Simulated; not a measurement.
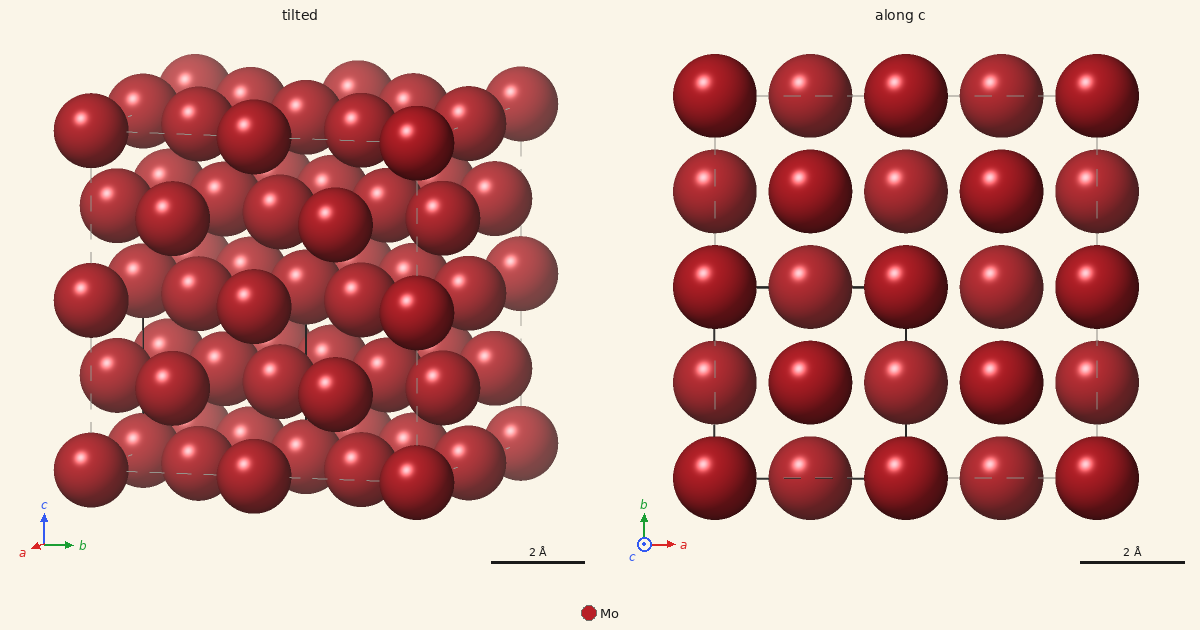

An orthographic spheres-only view of the structure, slightly off an axis and along the c axis. The structure is repeated 2×2×2 times; solid lines mark one conventional unit cell.

Mo, space group Fm-3m (No. 225), a = 3.71 Å, b = 3.71 Å, c = 3.71 Å, α = 90.00°, β = 90.00°, γ = 90.00°.

Run with an electronic-structure code, DFT PBE, scalar-relativistic, plane waves, PAW and these settings: a kinetic-energy cutoff of 420 eV, k-points about 0.15 Å⁻¹ apart, Gaussian smearing of 0.15 eV, no spin polarisation.

**What does the calculation say: metal or gapped?**

A metal: bands cross the Fermi level.

**Would the cell expand or shrink if it could?**

The computed pressure is 86.1 GPa (compressed: it would expand).

It goes back to a structure as deposited in the Crystallography Open Database. The cell was then strained or its atoms displaced on purpose. An electronic-structure calculation with the program was run on it.

At this level of theory the cell isn't at rest (compressed, at 86 GPa), so its distances can differ from those at equilibrium, the more so the softer the solid.

The PBE single point behind this took 0.94 s of wall time on one thread (processor not recorded). The command was `dft run input.yaml --threads 1 --pin off --max-ram 1228MiB --backend cpu --events-out ev --progress --plain --runs-dir out`. The program was a development build.
